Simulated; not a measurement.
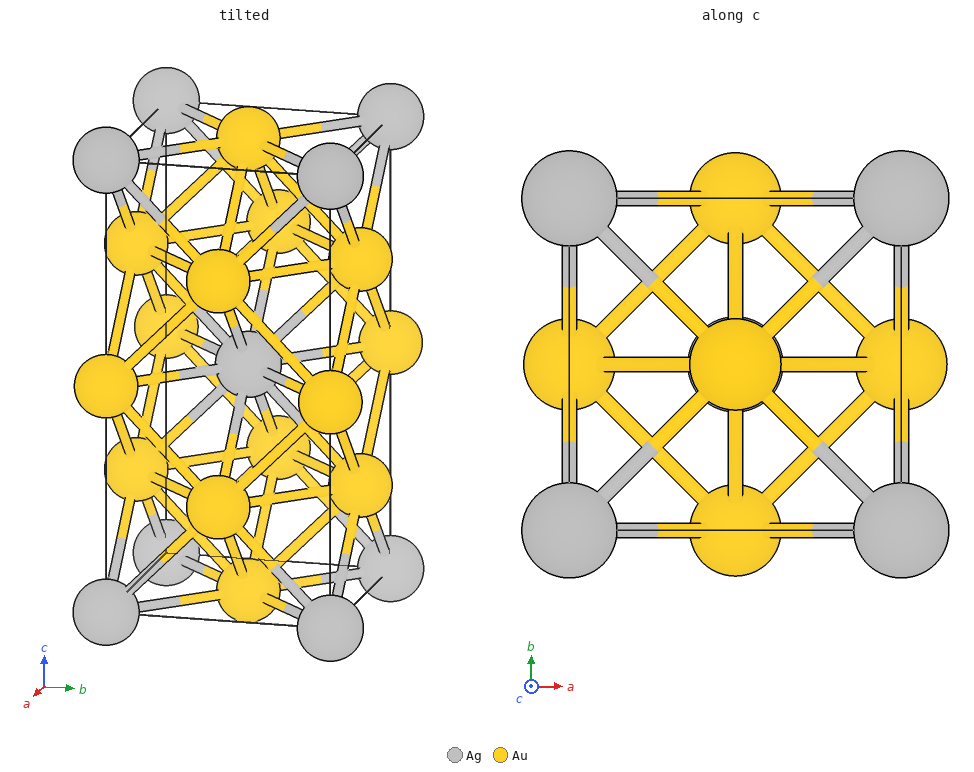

Drawn in the ball-and-stick manner and seen slightly off an axis and along the c axis. The wireframe shows the conventional unit cell. Cell: a = 4.10 Å, b = 4.10 Å, c = 8.29 Å, α = 90.00°, β = 90.00°, γ = 90.00°.

Provenance: a structure listed in the Materials Project. Earlier steps of the study may have refined or changed the cell and positions. It went into a calculation with the program.

Give a description of the structure.

Answer. The solid is AgAu$_{3}$. Its lattice is body-centred tetragonal, its space group I4/mmm (No. 139). The cell has 8 atoms, namely 2 Ag, 6 Au. The Ag atoms are each bonded to twelve Au in a cuboctahedral arrangement at about 2.9 Å. Au is coordinated by eight Au and four Ag in a cuboctahedral arrangement (about 2.9 Å to Au, 2.9 Å to Ag). The bonds build a three-dimensional framework.

Setup: DFT r2SCAN, scalar-relativistic, plane waves, PAW; a basis cut at 500 eV, k-points about 0.15 Å⁻¹ apart, Gaussian smearing of 0.1 eV, no spin polarisation.

Is the electronic structure metallic or gapped?

Answer. No gap: in this calculation bands cross the Fermi level.

How are the electrons shared out in a Bader analysis?

Answer. Ag +0.30 e; Au -0.10 e.

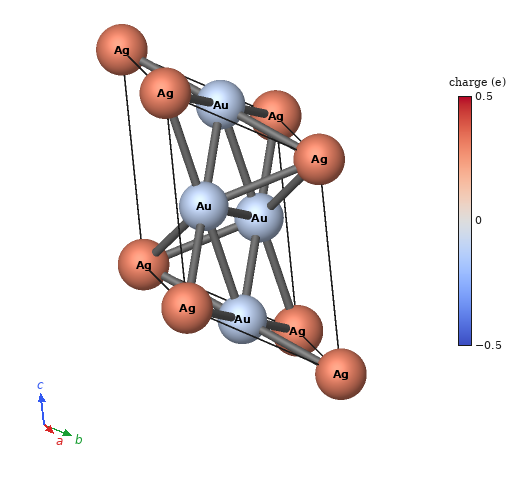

The atoms coloured by those charges. The run's cell of 4 atoms is drawn in a reduced setting, so axes and origin can differ from the first picture.

Is this the optimised geometry for these settings?

Answer. Yes. All forces vanish to within 0.01 eV/Å. The pressure is 0.0 GPa, close to zero.

Time and hardware: the r2SCAN single point behind this (4 atoms in its input) took 3.5 min on one thread (processor not recorded). The program was a development build.
